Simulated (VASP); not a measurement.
System: La₂O₃, space group P6/mmm (No. 191), 5 atoms in the cell. The cell is scaled at fixed shape and fractional positions. At 22.84 Å³/atom, a = 6.345 Å, c = 3.275 Å (hexagonal axes). VASP 6.6.1; r2SCAN, VASP PAW PBE potentials, release 64 (La, O), no spin polarisation, no spin-orbit coupling, 4×4×8 k mesh, 520 eV cutoff, Gaussian smearing of 0.02 eV.

At 22.84 Å³/atom the lowest conduction levels at the points plotted lie 1.93 eV (Γ), 3.11 eV (M), 4.75 eV (L) and 4.83 eV (A) above the valence top at A.

Q: How does each level move from 21.92 Å³/atom to 23.75 Å³/atom?

A: Γ rises by 0.40 eV, M rises by 0.26 eV, L rises by 0.13 eV and A rises by 0.04 eV. Straight lines against ln V have slopes of +5.0 eV at Γ, +3.3 eV at M, +1.7 eV at L and +0.5 eV at A. The lowest is the one at Γ, over the whole range, so among these points the gap stays indirect.

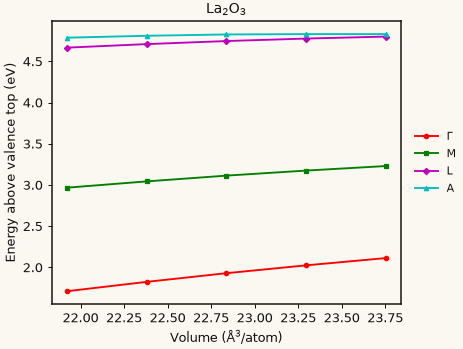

Lowest conduction level at each named k point, counted from the valence-band top at A.

```
       volume  Γ (eV)  M (eV)  L (eV)  A (eV)
21.92 Å³/atom    1.71    2.97    4.67    4.79
22.38 Å³/atom    1.82    3.04    4.71    4.81
22.84 Å³/atom    1.93    3.11    4.75    4.83
23.29 Å³/atom    2.02    3.17    4.78    4.83
23.75 Å³/atom    2.11    3.23    4.80    4.83
```

The PAW data sets were made with another functional. Spin-orbit coupling is left out, which matters for La. Semilocal functionals put the empty 4f levels of La too low. LDA, GGA and most meta-GGA functionals understate gaps. The usual form of La2O3 is the A type (P-3m1). The mesh misses K and H, where a smaller gap can lie.

Timing: 5 timed runs behind this (r2SCAN equation of state; inputs of 5 atoms) took 69 to 98 s of wall time each (median 86 s), on 2 MPI ranks of Intel Xeon 6975P-C (Granite Rapids). Launch command: `mpirun -np 2 vasp_std > vasp.out`. The hosts were shared with other jobs, which can slow a run.
